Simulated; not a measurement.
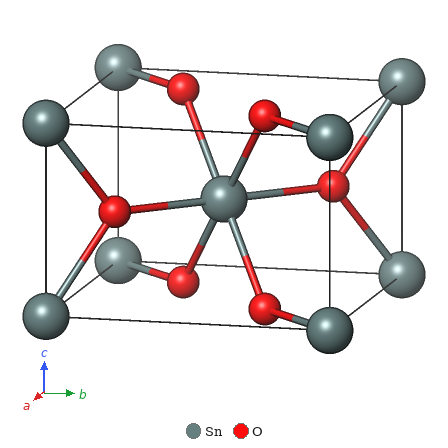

System: SnO₂, space group P4_2/mnm (No. 136). The picture shows the conventional cell.

The given structure:
```
CELL_PARAMETERS angstrom
4.73800 0.00000 0.00000
0.00000 4.73800 0.00000
0.00000 0.00000 3.18650
ATOMIC_POSITIONS crystal
Sn 0.50000 0.50000 0.50000
Sn 0.00000 0.00000 0.00000
O 0.80710 0.19290 0.50000
O 0.69290 0.69290 0.00000
O 0.19290 0.80710 0.50000
O 0.30710 0.30710 0.00000
```

How it was computed, with an electronic-structure code: plane-wave DFT, no spin polarisation; energies at scaled volumes of the given cell, shape and fractions fixed, counted from the fit's minimum, third-order Birch-Murnaghan fit. Level: PBE.

```
       setting        value
        k mesh        6×6×8
   occupations  Fermi–Dirac
smearing width      0.05 eV
    potentials   built-in PAW
   wave cutoff       420 eV
density cutoff      1680 eV
```

What does the calculation give for the energy against volume? The volume takes the values 11.21, 11.45, 11.68, 11.92, 12.16, 12.40, 12.64 Å³/atom.

A third-order Birch–Murnaghan fit gives V0 = 12.58 Å³/atom, B0 = 182 GPa and B′ = 4.8. The energy falls from 106 meV/atom at volume 11.21 Å³/atom to 0 meV/atom at 12.64 Å³/atom.

| volume (Å³/atom) | energy (meV/atom) |
| --- | --- |
| 11.21 | 106 |
| 11.45 | 70 |
| 11.68 | 42 |
| 11.92 | 22 |
| 12.16 | 8 |
| 12.40 | 1 |
| 12.64 | 0 |

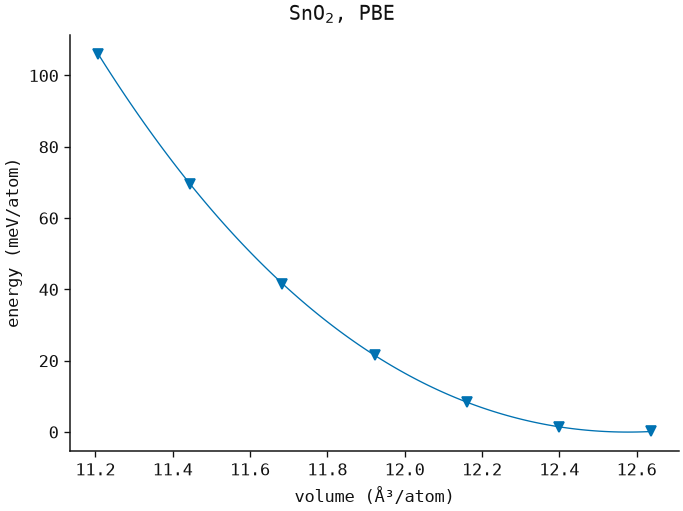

Keep in mind: the atomic fractions, and in a volume scan the shape, are frozen while scaling, which makes layered, chain and framework solids too stiff.

Timing: the PBE equation of state behind this (6 atoms in its input) took 7.3 s (wall time) on 2 threads of AMD EPYC 9R45 (Zen 5). The host was shared, and the program was a development build.
